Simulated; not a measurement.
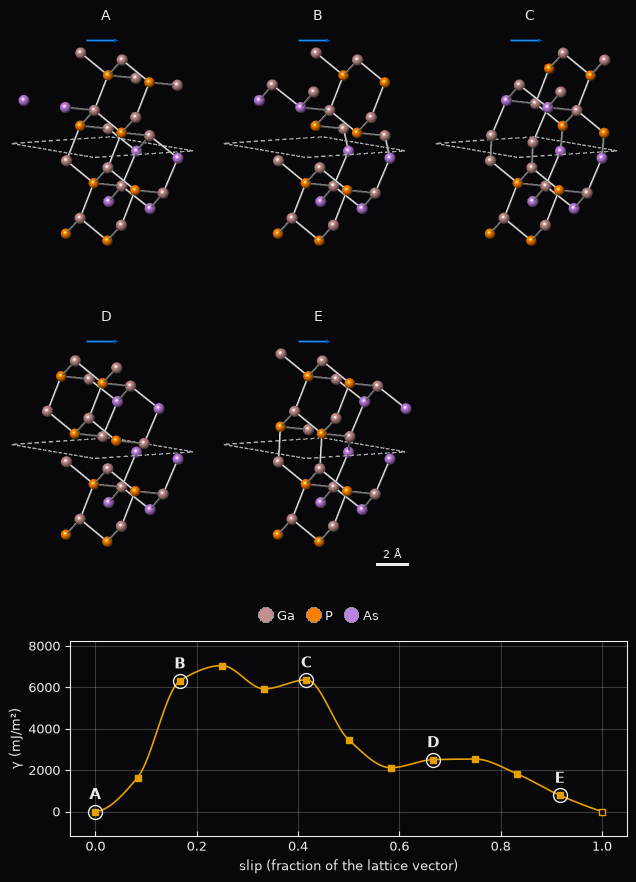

Crystalline Ga2AsP (R3m): the crystal above a cut along the (0 1 −1) plane of the conventional cell (between a plane of As below and one of Ga above, 1.27 Å apart) is slid rigidly by fractions of an in-plane lattice vector 8.79 Å long (a generalised stacking fault). One cut stands in each cell, which starts 10.1 Å high; nothing is relaxed, and the dashed outline marks the cut, the arrow on top the direction of slip. The lettered frames are marked on the plot. Hollow markers are points alike by symmetry, not computed again. Style: ball-and-stick. Shown: the layers on both sides of the cut, from the side, nearly along the cut plane.

Computed with an electronic-structure code, DFT r2SCAN, scalar-relativistic, plane waves, PAW. Set-up: plane-wave cutoff 500 eV; k-point mesh 7 × 4 × 3; occupations gaussian; smearing width 0.05 eV; no spin polarisation. Energies (free energies at the smearing named) are counted from the cell as listed in its source, which wasn't relaxed.

Question: Read off the main features of the energy profile.

Answer: The curve starts and ends at zero, since a full lattice vector restores the crystal. Its highest computed point is 7050 mJ/m² at slip 0.25. The local minimum at 0.333 (5923 mJ/m²) is a metastable fault on this line; the lower of the two humps that part it from the perfect crystal is 6360 mJ/m² high. The local minimum at 0.583 (2115 mJ/m²) is a metastable fault on this line; the lower of the two humps that part it from the perfect crystal is 2534 mJ/m² high. The path isn't symmetric about half-way. Relaxation across the fault would lower the values. The band gap on the mesh, 1.46 eV in the reference, closes at 0.167, 0.25, 0.333, 0.417, 0.50, 0.583, 0.667, 0.75, 0.833.

Cost: 12 of the runs behind this (r2SCAN single point; inputs of 12 atoms) took 28 to 40 s of wall time each (median 36 s), on 2 threads of AMD EPYC 9R45 (Zen 5). Launch command: `dft run input.yaml --threads 2 --pin off --max-ram 5120MiB --backend cpu --events-out ev --progress --plain --runs-dir out`. The hosts were shared with other jobs. The program was a development build.
